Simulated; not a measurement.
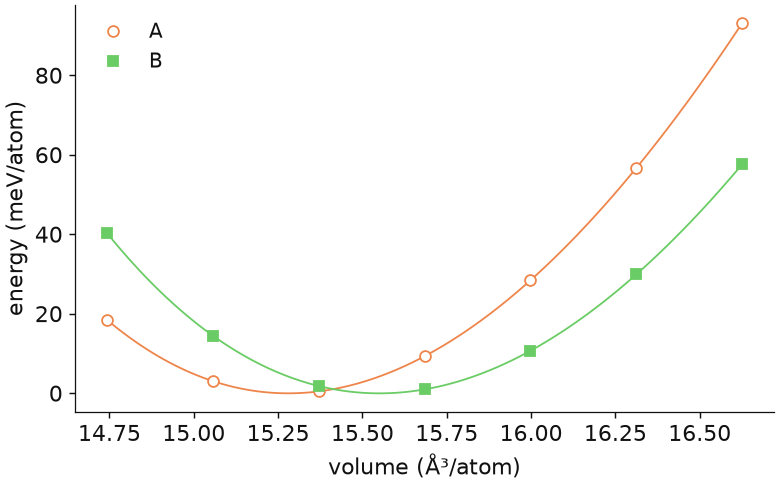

The figure compares two calculations of the energy against volume, each curve from its own zero. The first is for NbIr, space group P4/mmm (No. 123).

The cell holds 2 atoms.

Computed with an electronic-structure code: plane-wave DFT, no spin polarisation; energies at scaled volumes of the given cell, shape and fractions fixed, counted from the fit's minimum, third-order Birch-Murnaghan fit. Level: LDA.

k mesh 9×9×7; occupations Fermi–Dirac; smearing width 0.05 eV; potentials built-in PAW; wave cutoff 420 eV; density cutoff 1680 eV.

In the second, the level changes from LDA to PBEsol.

Which of A and B is the second calculation, and what did the change do?

B. The equilibrium volume rises from 15.28 to 15.55 Å³/atom (+1.8 %) and the bulk modulus falls from 294 to 280 GPa (−4.8 %).

For both, limits of the calculation: the atomic fractions, and in a volume scan the shape, are frozen while scaling, which makes layered, chain and framework solids too stiff.

V0 and the bulk modulus come from third-order Birch–Murnaghan fits.

Wall time of the runs with 2 atoms in the input: PBEsol single point (7 runs), 1 to 1.4 s each; LDA single point (7 runs), 1.1 to 1.2 s each; LDA equation of state, 7.8 s; PBEsol equation of state, 8.1 s. They ran on 2 threads of Arm Neoverse V1. This isn't a like-for-like benchmark. The hosts were shared, so the times are rough. The program was a development build.
